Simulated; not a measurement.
# Field-gradient calculation, with input and output: LiCaAlF₆

System: LiCaAlF₆ (P-31c, 18 atoms in the cell).
Method: DFT, PBE, plane waves, PAW, no spin polarisation.

The structure derives from a Materials Project entry. Figures and captions count atoms from 1; the log counts them from 0 in places.

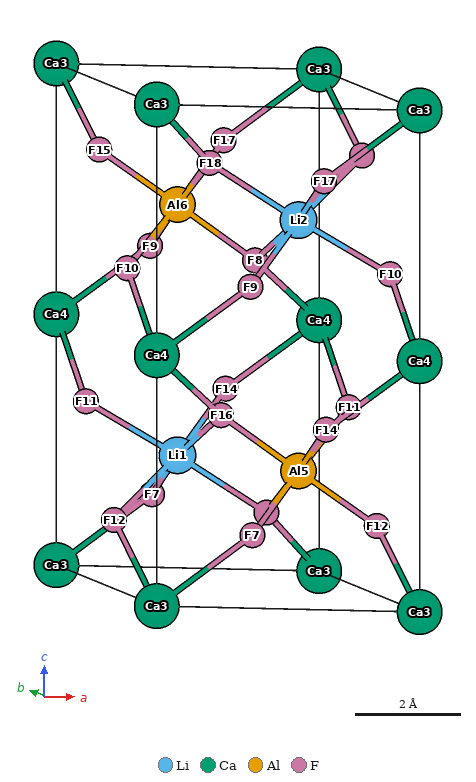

The structure (ball-and-stick view of the cell of the calculation, seen slightly off an axis; atoms are numbered from 1 in the order of the input). Near neighbours in the crystal (not all of them lie inside the picture): Li has 6 F at 2.04 Å; Ca has 6 F at 2.31 Å; Al has 6 F at 1.83 Å; F has 1 Al at 1.83 Å, 1 Ca at 2.31 Å and 1 Li at 2.04 Å.

### Input file
```yaml
crystal:
  lattice:
    - [5.0831786236, 0.0, 0.0]
    - [-2.5415893118, 4.40216182, 0.0]
    - [0.0, 0.0, 9.749555]
  atoms:
    - { symbol: Li, position: [0.3333333333, 0.6666666667, 0.25] }
    - { symbol: Li, position: [0.6666666667, 0.3333333333, 0.75] }
    - { symbol: Ca, position: [0.0, 0.0, 0.0] }
    - { symbol: Ca, position: [0.0, 0.0, 0.5] }
    - { symbol: Al, position: [0.6666666667, 0.3333333333, 0.25] }
    - { symbol: Al, position: [0.3333333333, 0.6666666667, 0.75] }
    - { symbol: F, position: [0.3758183333, 0.0313236667, 0.143129] }
    - { symbol: F, position: [0.6241816667, 0.6555053333, 0.643129] }
    - { symbol: F, position: [0.3444946667, 0.9686763333, 0.643129] }
    - { symbol: F, position: [0.0313236667, 0.3758183333, 0.643129] }
    - { symbol: F, position: [0.9686763333, 0.6241816667, 0.356871] }
    - { symbol: F, position: [0.9686763333, 0.3444946667, 0.143129] }
    - { symbol: F, position: [0.6555053333, 0.6241816667, 0.143129] }
    - { symbol: F, position: [0.6555053333, 0.0313236667, 0.356871] }
    - { symbol: F, position: [0.0313236667, 0.6555053333, 0.856871] }
    - { symbol: F, position: [0.3758183333, 0.3444946667, 0.356871] }
    - { symbol: F, position: [0.6241816667, 0.9686763333, 0.856871] }
    - { symbol: F, position: [0.3444946667, 0.3758183333, 0.856871] }
kpoints:
  mp_grid: { grid: [5, 5, 3] }
scf:
  occupations: { method: tetrahedron }
hamiltonian:
  xc: pbe
  pseudopotentials: { kind: paw }
output:
  forces: true
  stress: true
  populations: true
  efg:
    quadrupole_moments_barn: { Li: -0.0401, Ca: -0.0408, Al: 0.1466 }
    contact_densities: true
basis:
  ecutwfc: "36.7 Ry"
  xc_grid: 3
```

Command:
```bash
dft run input.yaml --threads 1 --pin off --max-ram 2560MiB --backend cpu --events-out ev --progress --plain --runs-dir out
```

### What the program printed
```
Warning: output.forces, output.stress, relax.cell or npt_langevin: where a Kohn–Sham band that disperses or a degenerate level is filled in part under the method tetrahedron, the forces or the stress that this run publishes need not agree with its energy (scf.occupations.method in the input reference, under Limitations); prefer a smearing scheme for the forces or the stress
band count auto-derived: 77 (N_el = 116.0; filled up to band 58; 76 by the electrons, moments and atoms)
Engine: dft, aarch64-unknown-linux-gnu
Pseudopotentials: kind: paw
Pseudopotential: Li, paw, valence charge 3, recommended cutoff 420 eV (normal), Li.paw
Pseudopotential: Ca, paw, valence charge 10, recommended cutoff 420 eV (normal), Ca.paw
Pseudopotential: Al, paw, valence charge 3, recommended cutoff 420 eV (normal), Al.paw
Pseudopotential: F, paw, valence charge 7, recommended cutoff 420 eV (normal), F.paw
Functional definition: PBE
  parameter kappa = 0.804
  parameter beta = 0.06672455060314922
  exchange = pbe_x(kappa = kappa, mu = beta*pi^2/3)
  correlation = pbe_c(beta = beta)
Crystal: 18 atoms, lattice volume = 218.166 Å³
Basis set: ecut = 499.3289376138798 eV, 5507 PW (Γ), exchange–correlation on 120×120×216 points (27 copies of the dense FFT grid, shifted against one another)
Bands: 77, of which v1, the nominal top of the filled ones, is band 58 counted from 1 (57 counted from 0)
Symmetry: 12 space group operations
Space group: P-31c (ITA 163), of the structure as read, at distance tolerance 6.0e-5 Å
k-points: 12 of 75
Non-local potential: Li, projectors of the file, l = 0: 3, l = 1: 2, l = 2: 1
Non-local potential: Ca, projectors of the file, l = 0: 3, l = 1: 2, l = 2: 2
Non-local potential: Al, projectors of the file, l = 0: 2, l = 1: 2, l = 2: 1
Non-local potential: F, projectors of the file, l = 0: 2, l = 1: 2, l = 2: 1
PAW form: soft (Blöchl's): semilocal exchange-correlation on the pseudo side does not see the compensation charge
PAW one-centre angular grid: Li, 110 points (default); XC on 64 Gauss nodes
PAW one-centre angular grid: Ca, 110 points (default); XC on 64 Gauss nodes
PAW one-centre angular grid: Al, 110 points (default); XC on 64 Gauss nodes
PAW one-centre angular grid: F, 110 points (default); XC on 64 Gauss nodes
Initial density: superposition of atomic densities (neutral atoms: chi_scale 0, normalization atom), corrected by the library's trained network
Initial wavefunctions: pseudopotential atomic-orbital guess
Functional: x = pbe(κ = 0.804, μ = 0.2195149727645171), c = pbe(β = 0.06672455060314922)
SCF iter   1: F=—  HF=-14849.529414 eV  |F-HF|=—  |Δ(HF+E_count)|=         —  Δρ=1.21e-3  dr2=9.61e-4  ethr=1.77e-3  ⟨swp⟩=8.3  Hψ=4768  notcnv=0  defer=51
preconditioner: auto → Resta (q_TF=auto, 2.456 Å⁻¹)  ε∞=3.1  [insulator: Δε(μ)=7.661 eV  Ē_g=18.210 eV  n_scr=48 (ndim 8)  ℏωp=26.1 eV  f_vac=0.106  ε∞_Penn≈3.1]
SCF iter   2: F=—  HF=-14849.530713 eV  |F-HF|=—  |Δ(HF+E_count)|=   1.30e-3  Δρ=5.94e-4  dr2=3.15e-4  ethr=8.28e-7  ⟨swp⟩=3.5  Hψ=1970  notcnv=0  defer=134
SCF iter   3: F=—  HF=-14849.531109 eV  |F-HF|=—  |Δ(HF+E_count)|=   3.96e-4  Δρ=2.01e-4  dr2=4.85e-5  ethr=2.72e-7  ⟨swp⟩=2.0  Hψ=1316  notcnv=0  defer=134
SCF iter   4: F=—  HF=-14849.531378 eV  |F-HF|=—  |Δ(HF+E_count)|=   2.69e-4  Δρ=2.79e-5  dr2=1.61e-6  ethr=4.18e-8  ⟨swp⟩=2.8  Hψ=1351  notcnv=0  defer=134
SCF iter   5: F=—  HF=-14849.531380 eV  |F-HF|=—  |Δ(HF+E_count)|=   1.33e-6  Δρ=2.18e-5  dr2=6.09e-7  ethr=1.39e-9  ⟨swp⟩=3.0  Hψ=1602  notcnv=0  defer=134
SCF iter   6: F=-14849.531380 eV  HF=-14849.531380 eV  |F-HF|=2.91e-8  |Δ(HF+E_count)|=   9.82e-8  Δρ=3.71e-6  dr2=3.49e-8  ethr=8.62e-11  ⟨swp⟩=7.9  Hψ=4608  notcnv=0
SCF 1 converged in 6 iterations: F = -14849.531380 eV  dr2 = 3.49e-8
  greatest PAW one-centre occupation: 1.000 electrons in one spin orbital (limit 2), on the Li atom at site 1 (counted from 0), in its partial waves of l = 0
SCF converged after 6 iterations
Stability not checked: this state was not tested for a lower state beside it, because cold or Methfessel-Paxton smearing, or corrected tetrahedra, fill the levels in a way that the test cannot read (fill_not_monotonic; see scf.lower_state_search)
Free energy (F): -14849.531380 eV
Harris-Foulkes:  -14849.531380 eV  (|F-HF|=2.91e-8)
Internal energy: -14849.531380 eV  (E = F + TS)
E sigma→0 (E₀):  -14849.531380 eV
Fermi energy:    1.025313 eV
--- Per-component energies (eV) ---
  E_band       = -971.922343
  E_kinetic    = 3141.678946
  E_local      = -8970.366757  (includes V_loc(G=0)·N_el)
  E_nonlocal   = 960.839266
  E_hartree    = 3259.757231
  E_xc         = -1340.681950
  E_vxc        = -1665.250180  (∫ρ·V_xc dr)
  E_paw        = -5102.959913  (= ΣΔE_a)
  E_vpaw       = -958.340289  (= ΣTr[D̂ρ^β])
  E_aug_tail   = 0.012356  (compensation charges beyond the density's cutoff)
  E_ewald      = -6797.810559
  E_smearing   = -0.000000  (= −TS)
  E_closure    = -0.000000  (closes the sum)
  Σ components = -14849.531380   (vs F -14849.531380, Δ=0.00e0)
--- Forces (eV/Å), atoms counted from 1 ---
  atom   1  Li     0.00000000    -0.00000000     0.00000000
  atom   2  Li     0.00000000     0.00000000     0.00000000
  atom   3  Ca    -0.00000000    -0.00000000     0.00000000
  atom   4  Ca    -0.00000000     0.00000000    -0.00000000
  atom   5  Al     0.00000000     0.00000000     0.00000000
  atom   6  Al     0.00000000    -0.00000000     0.00000000
  atom   7  F      0.00011750    -0.00657019     0.01078348
  atom   8  F      0.00563120    -0.00338686     0.01078348
  atom   9  F      0.00011750     0.00657019     0.01078348
  atom  10  F     -0.00574871    -0.00318334     0.01078348
  atom  11  F      0.00574871     0.00318334    -0.01078348
  atom  12  F      0.00563120     0.00338686     0.01078348
  atom  13  F     -0.00574871     0.00318334     0.01078348
  atom  14  F     -0.00011750    -0.00657019    -0.01078348
  atom  15  F     -0.00563120    -0.00338686    -0.01078348
  atom  16  F     -0.00563120     0.00338686    -0.01078348
  atom  17  F     -0.00011750     0.00657019    -0.01078348
  atom  18  F      0.00574871    -0.00318334    -0.01078348
  max |Σ_I F_I| component: 1.73e-18 eV/Å
--- Stress (GPa, compression-positive) ---
       -0.133957       0.000000       0.000000
        0.000000      -0.133957       0.000000
        0.000000       0.000000      -0.102098
  P = ⅓ Tr σ = -0.1233 GPa (-1.233 kbar)
--- PAW observables at the nuclei: V_zz in 10²¹ V/m², potentials from the cell's mean, atoms counted from 1 ---
  atom   1  Li V_zz =    +0.013752   η = 0.0000   by run symmetry: allowed   C_q = -0.0133 MHz
            electrostatic potential = -167.454170 V   contact ρ = 94.408729 e/Å³
  atom   2  Li V_zz =    +0.013752   η = 0.0000   by run symmetry: allowed   C_q = -0.0133 MHz
            electrostatic potential = -167.454170 V   contact ρ = 94.408729 e/Å³
  atom   3  Ca V_zz =    -0.966883   η = 0.0000   by run symmetry: allowed   C_q = +0.9539 MHz
            electrostatic potential = -2211.671214 V   contact ρ = 41252.242089 e/Å³
  atom   4  Ca V_zz =    -0.966883   η = 0.0000   by run symmetry: allowed   C_q = +0.9539 MHz
            electrostatic potential = -2211.671214 V   contact ρ = 41252.242089 e/Å³
  atom   5  Al V_zz =    +0.110434   η = 0.0000   by run symmetry: allowed   C_q = +0.3915 MHz
            electrostatic potential = -1224.732843 V   contact ρ = 10077.202697 e/Å³
  atom   6  Al V_zz =    +0.110434   η = 0.0000   by run symmetry: allowed   C_q = +0.3915 MHz
            electrostatic potential = -1224.732843 V   contact ρ = 10077.202697 e/Å³
  atom   7  F  V_zz =    +6.541994   η = 0.4999   by run symmetry: allowed
            electrostatic potential = -735.575444 V   contact ρ = 3126.069927 e/Å³
  atom   8  F  V_zz =    +6.541994   η = 0.4999   by run symmetry: allowed
            electrostatic potential = -735.575444 V   contact ρ = 3126.069927 e/Å³
  atom   9  F  V_zz =    +6.541994   η = 0.4999   by run symmetry: allowed
            electrostatic potential = -735.575444 V   contact ρ = 3126.069927 e/Å³
  atom  10  F  V_zz =    +6.541994   η = 0.4999   by run symmetry: allowed
            electrostatic potential = -735.575444 V   contact ρ = 3126.069927 e/Å³
  atom  11  F  V_zz =    +6.541994   η = 0.4999   by run symmetry: allowed
            electrostatic potential = -735.575444 V   contact ρ = 3126.069927 e/Å³
  atom  12  F  V_zz =    +6.541994   η = 0.4999   by run symmetry: allowed
            electrostatic potential = -735.575444 V   contact ρ = 3126.069927 e/Å³
  atom  13  F  V_zz =    +6.541994   η = 0.4999   by run symmetry: allowed
            electrostatic potential = -735.575444 V   contact ρ = 3126.069927 e/Å³
  atom  14  F  V_zz =    +6.541994   η = 0.4999   by run symmetry: allowed
            electrostatic potential = -735.575444 V   contact ρ = 3126.069927 e/Å³
  atom  15  F  V_zz =    +6.541994   η = 0.4999   by run symmetry: allowed
            electrostatic potential = -735.575444 V   contact ρ = 3126.069927 e/Å³
  atom  16  F  V_zz =    +6.541994   η = 0.4999   by run symmetry: allowed
            electrostatic potential = -735.575444 V   contact ρ = 3126.069927 e/Å³
  atom  17  F  V_zz =    +6.541994   η = 0.4999   by run symmetry: allowed
            electrostatic potential = -735.575444 V   contact ρ = 3126.069927 e/Å³
  atom  18  F  V_zz =    +6.541994   η = 0.4999   by run symmetry: allowed
            electrostatic potential = -735.575444 V   contact ρ = 3126.069927 e/Å³
--- Band table (eV; the first three rows and the last of 12) ---
  k-point 0: bands = ["-39.7346", "-39.7346", "-35.0826", "-35.0823", "-19.5760", "-19.4942", "-18.9439", "-18.8733", "-18.8733", "-18.8298", "-18.7666", "-18.7666", "-18.6994", "-18.6994", "-18.5717", "-18.5717", "-15.9414", "-15.9414", "-15.9252", "-15.9104", "-15.9104", "-15.8699", "-3.0067", "-2.7973", "-1.9052", "-1.9052", "-1.7150", "-1.7150", "-1.4441", "-1.3938", "-1.2420", "-1.1935", "-1.1935", "-0.9448", "-0.9448", "-0.9308", "-0.4410", "-0.4410", "-0.2532", "-0.1291", "-0.1291", "-0.0709", "0.0167", "0.1260", "0.1260", "0.3505", "0.4822", "0.5003", "0.5003", "0.7022", "0.7022", "0.8048", "0.8048", "0.8689", "0.8722", "0.8722", "0.9966", "0.9966", "8.6864", "10.3043", "10.3060", "10.3635", "10.3635", "10.3966", "10.3966", "10.9485", "10.9519", "11.7792", "11.7792", "12.0157", "12.0157", "13.2966", "15.2812", "15.3466", "15.6997", "15.6997", "15.7724"]
  k-point 1: bands = ["-39.7346", "-39.7346", "-35.0826", "-35.0824", "-19.5579", "-19.5173", "-18.9129", "-18.8566", "-18.8566", "-18.8562", "-18.8109", "-18.8109", "-18.6500", "-18.6500", "-18.5937", "-18.5937", "-15.9336", "-15.9336", "-15.9181", "-15.9181", "-15.9112", "-15.8836", "-2.9542", "-2.8491", "-1.8622", "-1.8622", "-1.7678", "-1.7678", "-1.4490", "-1.4227", "-1.1770", "-1.1389", "-1.1389", "-1.0344", "-1.0165", "-1.0165", "-0.3747", "-0.3747", "-0.2346", "-0.2346", "-0.2085", "-0.1024", "0.1744", "0.2622", "0.2622", "0.4135", "0.4340", "0.4340", "0.4621", "0.7182", "0.7266", "0.7266", "0.7752", "0.7752", "0.9051", "0.9051", "0.9646", "0.9646", "8.9773", "9.7234", "10.3591", "10.3723", "10.3723", "10.3889", "10.3889", "10.4904", "11.8351", "11.8351", "11.9532", "11.9532", "11.9890", "12.9027", "15.4043", "15.4146", "15.7134", "15.8030", "15.8143"]
  k-point 2: bands = ["-39.7346", "-39.7346", "-35.0825", "-35.0822", "-19.5219", "-19.4864", "-18.9211", "-18.9004", "-18.8805", "-18.8642", "-18.8584", "-18.7746", "-18.6556", "-18.6296", "-18.6079", "-18.5918", "-15.9433", "-15.9270", "-15.9177", "-15.9149", "-15.9063", "-15.8713", "-2.9724", "-2.8682", "-1.8671", "-1.8012", "-1.7618", "-1.6850", "-1.6142", "-1.4828", "-1.2094", "-1.1383", "-1.0108", "-0.8899", "-0.8672", "-0.6802", "-0.4712", "-0.4544", "-0.4039", "-0.2237", "-0.0523", "0.0706", "0.1116", "0.1480", "0.2463", "0.2940", "0.3592", "0.4751", "0.4809", "0.5601", "0.5614", "0.6729", "0.6914", "0.8348", "0.8810", "0.9701", "0.9727", "0.9951", "9.1793", "10.2767", "10.3282", "10.3437", "10.3570", "10.3772", "10.4087", "11.0693", "11.2094", "11.7591", "11.7645", "11.9172", "12.1731", "13.8328", "14.3051", "14.8852", "14.8909", "15.0808", "15.1714"]
  k-point 11: bands = ["-39.7346", "-39.7346", "-35.0822", "-35.0820", "-19.4333", "-19.3966", "-19.0205", "-18.9745", "-18.9514", "-18.8635", "-18.8110", "-18.7708", "-18.7129", "-18.6332", "-18.6278", "-18.5518", "-15.9425", "-15.9221", "-15.9173", "-15.9140", "-15.8839", "-15.8622", "-2.9429", "-2.8991", "-1.8332", "-1.7713", "-1.7142", "-1.6524", "-1.4740", "-1.4707", "-1.1761", "-1.0716", "-1.0036", "-0.8764", "-0.6052", "-0.5570", "-0.5314", "-0.4767", "-0.4301", "-0.2886", "-0.0888", "0.0334", "0.0518", "0.1366", "0.1692", "0.2395", "0.2897", "0.3801", "0.3815", "0.4179", "0.4946", "0.5430", "0.8411", "0.8484", "0.9266", "0.9863", "0.9867", "0.9952", "10.2462", "10.2797", "10.3061", "10.3100", "10.3329", "10.4765", "11.0037", "11.0113", "11.6059", "11.7525", "12.1279", "12.2730", "12.3146", "12.4018", "13.2448", "13.4616", "14.1160", "14.1840", "14.8495"]
--- Löwdin populations: 18 sites ---
  site symbol       q [e]
     0     Li      2.1882
     1     Li      2.1882
     2     Ca      8.1915
     3     Ca      8.1915
     4     Al      1.6174
     5     Al      1.6174
     6      F      7.6075
     7      F      7.6075
     8      F      7.6075
     9      F      7.6075
    10      F      7.6075
    11      F      7.6075
    12      F      7.6075
    13      F      7.6075
    14      F      7.6075
    15      F      7.6075
    16      F      7.6075
    17      F      7.6075
  spilling = 0.006167 (of n_electrons = 116.000000)
```

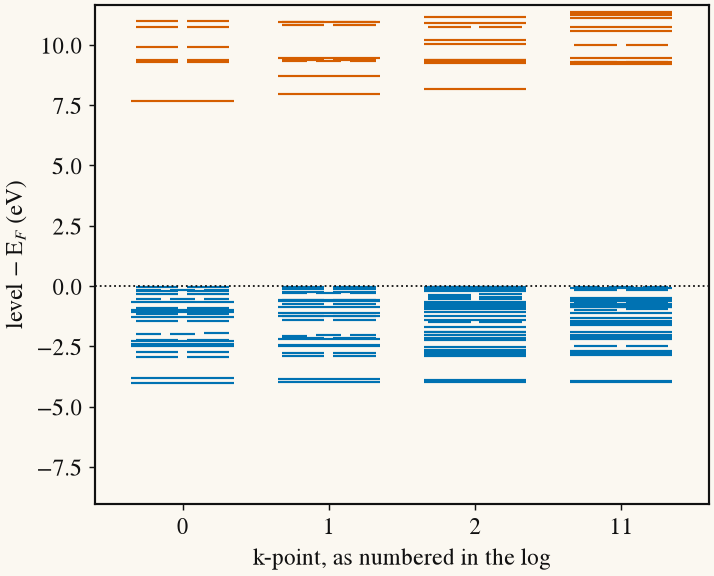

Kohn–Sham levels near the Fermi level (dotted) at the few k-points that the log prints; levels within 0.02 eV of each other stand side by side. Among these points the highest filled and lowest empty levels are 7.69 eV apart; the gap on the full mesh, 7.66 eV, has an edge at a point that isn't printed.

### Results in brief

```json
{"quantity": "outcome", "value": "converged"}
{"quantity": "space group (tolerance 0.01 Å)", "value": "P-31c (163)"}
{"quantity": "electrons treated", "value": "116"}
{"quantity": "free energy", "value": "−14849.5314 eV"}
{"quantity": "Fermi energy", "value": "1.025 eV"}
{"quantity": "gap on the k-point mesh", "value": "7.66 eV"}
{"quantity": "pressure", "value": "−0.12 GPa"}
{"quantity": "field gradient V_zz (10²¹ V/m²)", "value": "Li 0.0138, Li 0.0138, Ca −0.97, Ca −0.97, Al 0.11, Al 0.11, F 6.54, F 6.54 (the first 8 of 18 sites)"}
{"quantity": "largest force (length of the vector)", "value": "0.013 eV/Å"}
{"quantity": "hardware", "value": "1 thread of Arm Neoverse V2, 24 GiB of memory available, shared host"}
{"quantity": "wall time", "value": "16 s"}
{"quantity": "peak memory", "value": "0.66 GiB"}
```

### Notes

Settings noted for this run: basis.ecutwfc = "36.7 Ry", basis.xc_grid = 3, scf.occupations.width = null, scf.occupations.method = "tetrahedron".
